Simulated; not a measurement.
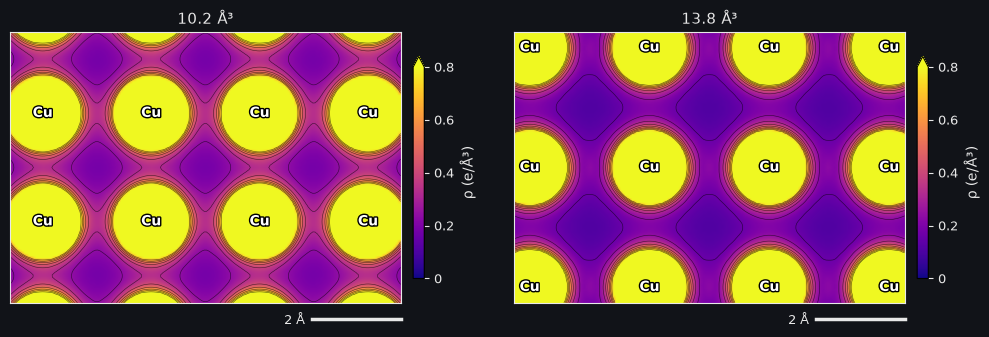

Cu. The valence charge density (pseudo) of cells scaled evenly to different volumes (given per atom above each panel), on the (101) plane of each (indices in the axes of the cell below), at one length scale and on one colour scale.

Computed without spin polarisation.

Method: DFT PBE, scalar-relativistic, plane waves, PAW.

The largest cell:

```
Cu
1.0
     0.00000    1.90562    1.90562
     1.90562    0.00000    1.90562
     1.90562    1.90562    0.00000
Cu
1
Direct
  0.00000 0.00000 0.00000
```

| volume (Å³/atom) | Cu–Cu contact in the plane (Å) | ρ at its midpoint (e/Å³) | pressure (GPa) | 
| --- | --- | --- | --- |
| 10.25 | 2.438 | 0.336 | 31.9 | 
| 11.08 | 2.502 | ? | ? | 
| 13.84 | 2.695 | 0.229 | −14.3 | 

> Estimate the missing row, and compare with the calculation.

Over the known rows ln ρ falls by 1.49 per Å of Cu–Cu distance (the line through the two), which gives 0.305 e/Å³ at 2.502 Å; the calculation gives 0.293 e/Å³. For the pressure, a straight line in volume between the neighbouring rows gives 21.2 GPa; the calculation gives 12.9, lower because pressure rises ever faster on compression.

Run times: 3 timed runs behind this (PBE single point) needed 3.4 to 3.8 s of wall time each, on 2 threads of Arm Neoverse V2. Launch command: `dft run input.yaml --threads 2 --pin off --max-ram 5120MiB --backend cpu --events-out ev --progress --plain --runs-dir out`. The hosts were shared with other jobs. The program was a development build.
